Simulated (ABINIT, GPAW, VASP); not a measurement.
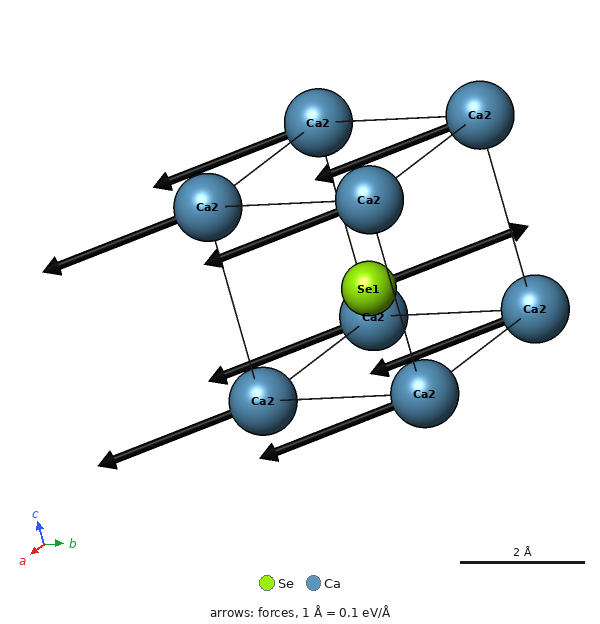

CaSe (2 atoms) with its atoms moved off their places at random, by some hundredths of an ångström. The arrows are the forces from VASP (PBE potentials, release 64 Se, Ca_sv). The parent cell is a structure listed in the Materials Project. It needn't be the stable form of this composition.

```
Se Ca
1.0
     0.00000    3.30000    3.30000
     3.30000    0.00000    3.30000
     3.30000    3.30000    0.00000
Se Ca
1 1
Direct
  0.25606 0.24365 0.24714
  0.99274 0.00737 0.99685
```

The same cell was run in three programs or potential sets. Alike in all runs: functional PBE; k mesh 7 × 7 × 7 on the run's cell of 2 atoms; occupations fermi-dirac, width 0.05 eV; no spin polarisation; no spin-orbit coupling. The table gives the Cartesian components of the force on Se1; with the net force removed, that on Ca2 is equal and opposite.

| program | Fx on Se1 (eV/Å) | Fy on Se1 (eV/Å) | Fz on Se1 (eV/Å) |
| --- | --- | --- | --- |
| VASP (PBE potentials, release 64 Se, Ca_sv) | 0.167 | -0.169 | -0.017 |
| ABINIT (JTH PAW PBE v2.0) | ? | ? | ? |
| GPAW (PAW data 1.2.1) | 0.166 | -0.168 | -0.017 |

**What does ABINIT (JTH PAW PBE v2.0) give?**

(0.165, -0.168, -0.017) eV/Å on Se1. The medians of the other rows are 0.166, -0.169, -0.017 eV/Å.

**How well do the programs agree?**

The size of the force spans 0.236 to 0.238 eV/Å. All rows lie within 0.002 eV/Å of the median force vectors. With one functional throughout, the spread comes from potentials, basis sets and numerical settings. Deviations count direction as well as size.

Wall-clock times with 2 atoms in the input: PBE single point in GPAW, 95 s on one thread of AMD EPYC 7B13 (Zen 3). The times give a sense of scale. The hosts were shared with other jobs.
